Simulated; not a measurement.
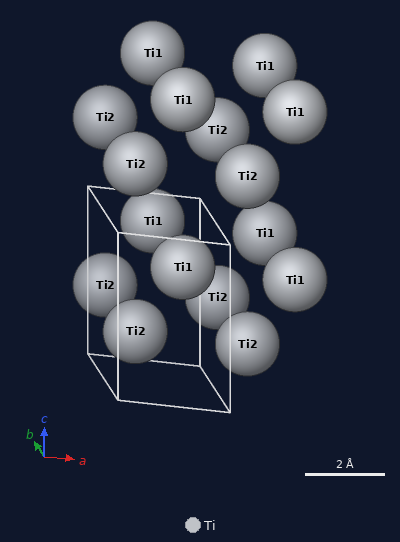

Figure 1. The structure of run 1 (spheres-only view of the cell of the calculation, repeated 2 × 2 × 2, seen at an oblique angle; atoms are numbered from 1 in the order of the input).

**What a change does: geometry relaxation on Ti**

System: Ti (2 atoms in the cell).
Method of run 1: Kohn-Sham DFT of a periodic cell, revPBE, built-in PAW, no spin polarisation.

The structure derives from an entry of the Crystallography Open Database. Text and figures count atoms from 1; the logs count them from 0 in places.

## Input file, run 1
```yaml
crystal:
  lattice:
    - [2.95, 0.0, 0.0]
    - [-1.475, 2.5547749412, 0.0]
    - [0.0, 0.0, 4.68]
  atoms:
    - { symbol: Ti, position: [0.6666666667, 0.3333333333, 0.75] }
    - { symbol: Ti, position: [0.3333333333, 0.6666666667, 0.25] }
hamiltonian:
  xc: revpbe
  pseudopotentials: { kind: paw }
kpoints:
  mp_grid: { grid: [10, 10, 6] }
scf:
  occupations: { method: fermi_dirac, width: 0.05 }
output:
  forces: true
  stress: true
relax:
  f_tol: 0.01
  max_steps: 40
  cell: { stress_tol: 0.05 }
```

Command:
```bash
dft run input.yaml --threads 2 --pin off --max-ram 5632MiB --backend cpu --events-out ev --progress --plain --runs-dir out
```

Hardware: 2 threads of Intel Xeon @ 2.50GHz (Skylake/Cascade Lake), 189 GiB of memory available, shared host.

## Output, shortened to warnings, some set-up lines, iterations and results (run 1)
```
Basis set: ecut = 420 eV, 687 PW (Γ), exchange–correlation on 40×40×64 points (8 copies of the dense FFT grid, shifted against one another)
Symmetry: 24 space group operations
k-points: 56 of 600
Initial density: superposition of atomic densities (neutral atoms: chi_scale 0, normalization atom), corrected by the library's trained network
[...]
SCF iter   1: F=—  HF=-5005.583467 eV  |F-HF|=—  |Δ(HF+E_count)|=         —  Δρ=5.13e-3  dr2=4.61e-3  ethr=1.77e-3  ⟨swp⟩=4.0  Hψ=3662  notcnv=0
SCF iter   2: F=—  HF=-5005.583189 eV  |F-HF|=—  |Δ(HF+E_count)|=   2.79e-4  Δρ=2.71e-3  dr2=1.44e-3  ethr=1.92e-5  ⟨swp⟩=1.0  Hψ=1344  notcnv=0
SCF iter   3: F=—  HF=-5005.583581 eV  |F-HF|=—  |Δ(HF+E_count)|=   3.93e-4  Δρ=3.56e-4  dr2=2.19e-5  ethr=6.01e-6  ⟨swp⟩=2.4  Hψ=1290  notcnv=0
SCF iter   4: F=—  HF=-5005.583617 eV  |F-HF|=—  |Δ(HF+E_count)|=   3.57e-5  Δρ=1.11e-4  dr2=4.02e-6  ethr=9.10e-8  ⟨swp⟩=2.2  Hψ=1512  notcnv=0
SCF iter   5: F=-5005.583616 eV  HF=-5005.583616 eV  |F-HF|=1.33e-9  |Δ(HF+E_count)|=   1.19e-6  Δρ=1.23e-5  dr2=3.45e-8  ethr=1.67e-8  ⟨swp⟩=2.8  Hψ=1670  notcnv=0
[... 32 lines ...]
SCF iter   6: F=-5005.584361 eV  HF=-5005.584361 eV  |F-HF|=1.82e-12  |Δ(HF+E_count)|=  4.55e-12  Δρ=2.90e-8  dr2=1.53e-13  ethr=1.00e-12  ⟨swp⟩=1.0  Hψ=896  notcnv=0
SCF iter   7: F=-5005.584361 eV  HF=-5005.584361 eV  |F-HF|=9.09e-13  |Δ(HF+E_count)|=  9.09e-13  Δρ=3.17e-9  dr2=1.44e-15  ethr=1.00e-12  ⟨swp⟩=1.0  Hψ=896  notcnv=0
SCF iter   8: F=-5005.584361 eV  HF=-5005.584361 eV  |F-HF|=9.09e-13  |Δ(HF+E_count)|=  9.09e-13  Δρ=6.05e-10  dr2=4.20e-17  ethr=1.00e-12  ⟨swp⟩=2.0  Hψ=2235  notcnv=0
SCF 5 converged in 8 iterations: F = -5005.584361 eV  dr2 = 4.20e-17
relax step   5: F+E_penalty+E_count = -5005.58436147 eV  Δ(F+E_penalty+E_count) = -3.492e-5 eV  max|allowed force component| = 3.701e-16 eV/Å  Δτ_max = 0.0000 Å  P = -0.008 …
basis re-selected at this cell: Δ(F+E_penalty+E_count) = -3.492e-5 eV, ΔP = -0.002 GPa vs the last step (what re-selecting the basis moved, of the pressure what is left beyond the Pulay correction that the steps carried, after the strain that the cell walked since its last selection, with what the …
SCF converged after 8 iterations
Free energy (F): -5005.584361 eV
Harris-Foulkes:  -5005.584361 eV  (|F-HF|=9.09e-13)
Internal energy: -5005.565137 eV  (E = F + TS)
E sigma→0 (E₀):  -5005.574749 eV
Entropy (-TS):   -0.019224 eV (-9.612 meV/atom)
Fermi energy:    13.099426 eV
--- Per-component energies (eV) ---
  E_band       = -323.177304
  E_kinetic    = 543.642362
  E_local      = -1649.089195  (includes V_loc(G=0)·N_el)
  E_nonlocal   = 14.442339
  E_hartree    = 675.968679
  E_xc         = -194.896876
  E_vxc        = -243.394541  (∫ρ·V_xc dr)
  E_paw        = -2100.949863  (= ΣΔE_a)
  E_vpaw       = -340.715865  (= ΣTr[D̂ρ^β])
  E_aug_tail   = 0.000239  (compensation charges beyond the density's cutoff)
  E_ewald      = -2294.607232
  E_core_change = -0.075590  (= ΣΔE_core)
  E_smearing   = -0.019224  (= −TS)
  E_closure    = -0.000000  (closes the sum)
  Σ components = -5005.584361   (vs F -5005.584361, Δ=0.00e0)
--- Forces (eV/Å), atoms counted from 1 ---
  atom   1  Ti    -0.00000000    -0.00000000     0.00000000
  atom   2  Ti     0.00000000     0.00000000    -0.00000000
  max |Σ_I F_I| component: 3.70e-17 eV/Å
--- Stress (GPa, compression-positive) ---
        0.000348       0.000000       0.000000
        0.000000       0.000348       0.000000
        0.000000       0.000000      -0.025058
  P = ⅓ Tr σ = -0.0081 GPa (-0.081 kbar)
--- Relaxed structure (4 steps of the walk, 3 accepted, 1 SCFs on fresh bases) ---
  F+E_penalty+E_count = -5005.58436147 eV   max|allowed force component| = 3.701e-16 eV/Å   (the final SCF, on the basis selected at the relaxed cell)
  cell:  # Å, volume = 35.5401 Å³
    - [2.9603138074977107, -9.239625965164578e-34, -5.774766228227861e-35]
    - [-1.4801569037488553, 2.563706960466854, 1.9426858196165537e-19]
    - [-9.161324050141177e-35, 3.558736031596927e-19, 4.682870302992894]
  atoms:
    - { symbol: Ti, position: [0.6666666666666666, 0.3333333333333333, 0.7500000000000001] }
    - { symbol: Ti, position: [0.3333333333333333, 0.6666666666666666, 0.25] }
```

Run 2 used a changed input.

## The two runs side by side

| quantity | run 1 | run 2 |
| --- | --- | --- |
| outcome | converged | converged |
| free energy per atom (eV) | −2502.7922 | −2503.0967 |
| energy per atom, smearing taken to zero (eV) | −2502.7874 | −2503.0919 |
| pressure (GPa) | −0.01 | 0.01 |
| volume per atom (Å³) | 17.77 | 17.31 |
| largest force (eV/Å) | 0.000 | 0.000 |
| SCF iterations | 32 | 30 |
| irreducible k-points | 56 | 56 |
| wall time (shared host) | 17 s | 19 s |

Which change of the input explains these differences?

The change (lines with − go, lines with + come):
```diff
+  dispersion: d4
```

The total energies belong to different models, so their difference says nothing on which is more stable or more accurate. The volume per atom goes from 17.77 to 17.31 Å³. The SCF takes 30 iterations over all geometry steps against 32.

## Output, shortened to warnings, some set-up lines, iterations and results (run 2)
```
Basis set: ecut = 420 eV, 687 PW (Γ), exchange–correlation on 40×40×64 points (8 copies of the dense FFT grid, shifted against one another)
Symmetry: 24 space group operations
k-points: 56 of 600
Initial density: superposition of atomic densities (neutral atoms: chi_scale 0, normalization atom), corrected by the library's trained network
[...]
SCF iter   1: F=—  HF=-5006.189077 eV  |F-HF|=—  |Δ(HF+E_count)|=         —  Δρ=5.13e-3  dr2=4.61e-3  ethr=1.77e-3  ⟨swp⟩=4.0  Hψ=3662  notcnv=0
SCF iter   2: F=—  HF=-5006.188798 eV  |F-HF|=—  |Δ(HF+E_count)|=   2.79e-4  Δρ=2.71e-3  dr2=1.44e-3  ethr=1.92e-5  ⟨swp⟩=1.0  Hψ=1344  notcnv=0
SCF iter   3: F=—  HF=-5006.189191 eV  |F-HF|=—  |Δ(HF+E_count)|=   3.93e-4  Δρ=3.56e-4  dr2=2.19e-5  ethr=6.01e-6  ⟨swp⟩=2.4  Hψ=1290  notcnv=0
SCF iter   4: F=—  HF=-5006.189226 eV  |F-HF|=—  |Δ(HF+E_count)|=   3.57e-5  Δρ=1.11e-4  dr2=4.02e-6  ethr=9.10e-8  ⟨swp⟩=2.2  Hψ=1512  notcnv=0
SCF iter   5: F=-5006.189225 eV  HF=-5006.189225 eV  |F-HF|=1.33e-9  |Δ(HF+E_count)|=   1.19e-6  Δρ=1.23e-5  dr2=3.45e-8  ethr=1.67e-8  ⟨swp⟩=2.8  Hψ=1670  notcnv=0
[... 30 lines ...]
SCF iter   4: F=—  HF=-5006.193307 eV  |F-HF|=—  |Δ(HF+E_count)|=  4.91e-11  Δρ=7.13e-7  dr2=6.89e-11  ethr=5.06e-12  ⟨swp⟩=3.0  Hψ=1699  notcnv=0
SCF iter   5: F=-5006.193307 eV  HF=-5006.193307 eV  |F-HF|=9.09e-13  |Δ(HF+E_count)|=  6.73e-11  Δρ=1.49e-7  dr2=3.01e-12  ethr=1.00e-12  ⟨swp⟩=1.0  Hψ=896  notcnv=0
SCF iter   6: F=-5006.193307 eV  HF=-5006.193307 eV  |F-HF|=1.82e-12  |Δ(HF+E_count)|=  9.09e-13  Δρ=3.57e-8  dr2=1.67e-13  ethr=1.00e-12  ⟨swp⟩=3.0  Hψ=3268  notcnv=0
SCF 5 converged in 6 iterations: F = -5006.193307 eV  dr2 = 1.67e-13
relax step   5: F+E_penalty+E_count = -5006.19330704 eV  Δ(F+E_penalty+E_count) = +1.006e-4 eV  max|allowed force component| = 1.850e-17 eV/Å  Δτ_max = 0.0000 Å  P = +0.015 …
basis re-selected at this cell: Δ(F+E_penalty+E_count) = +1.006e-4 eV, ΔP = +0.006 GPa vs the last step (what re-selecting the basis moved, of the pressure what is left beyond the Pulay correction that the steps carried, after the strain that the cell walked since its last selection, with what the …
SCF converged after 6 iterations
Free energy (F): -5006.193307 eV
Harris-Foulkes:  -5006.193307 eV  (|F-HF|=1.82e-12)
Internal energy: -5006.174183 eV  (E = F + TS)
E sigma→0 (E₀):  -5006.183745 eV
Entropy (-TS):   -0.019124 eV (-9.562 meV/atom)
Fermi energy:    13.506928 eV
--- Per-component energies (eV) ---
  E_band       = -312.752968
  E_kinetic    = 545.023232
  E_local      = -1620.507228  (includes V_loc(G=0)·N_el)
  E_nonlocal   = 14.526658
  E_hartree    = 666.628789
  E_xc         = -195.341155
  E_vxc        = -244.008462  (∫ρ·V_xc dr)
  E_paw        = -2101.147712  (= ΣΔE_a)
  E_vpaw       = -341.044993  (= ΣTr[D̂ρ^β])
  E_aug_tail   = 0.000235  (compensation charges beyond the density's cutoff)
  E_ewald      = -2314.664344
  E_disp       = -0.617068  (pairwise vdW)
  E_core_change = -0.075590  (= ΣΔE_core)
  E_smearing   = -0.019124  (= −TS)
  E_closure    = 0.000000  (closes the sum)
  Σ components = -5006.193307   (vs F -5006.193307, Δ=0.00e0)
--- Forces (eV/Å), atoms counted from 1 ---
  atom   1  Ti     0.00000000     0.00000000     0.00000000
  atom   2  Ti     0.00000000     0.00000000    -0.00000000
  max |Σ_I F_I| component: 3.70e-17 eV/Å
--- Stress (GPa, compression-positive) ---
        0.036999       0.000000       0.000000
        0.000000       0.036999       0.000000
        0.000000       0.000000      -0.030329
  P = ⅓ Tr σ = 0.0146 GPa (0.146 kbar)
--- Relaxed structure (4 steps of the walk, 3 accepted, 1 SCFs on fresh bases) ---
  F+E_penalty+E_count = -5006.19330704 eV   max|allowed force component| = 1.850e-17 eV/Å   (the final SCF, on the basis selected at the relaxed cell)
  cell:  # Å, volume = 34.6243 Å³
    - [2.934517282025504, 0.0, -4.331074671170897e-35]
    - [-1.467258641012752, 2.541366514078551, -6.24179995938753e-19]
    - [-6.870993037605884e-35, -1.143412804746627e-18, 4.642768731856281]
  atoms:
    - { symbol: Ti, position: [0.6666666666666667, 0.33333333333333326, 0.75] }
    - { symbol: Ti, position: [0.33333333333333326, 0.6666666666666665, 0.25] }
```

For both runs: Points of doubt noted for this run: forces on files of another functional.
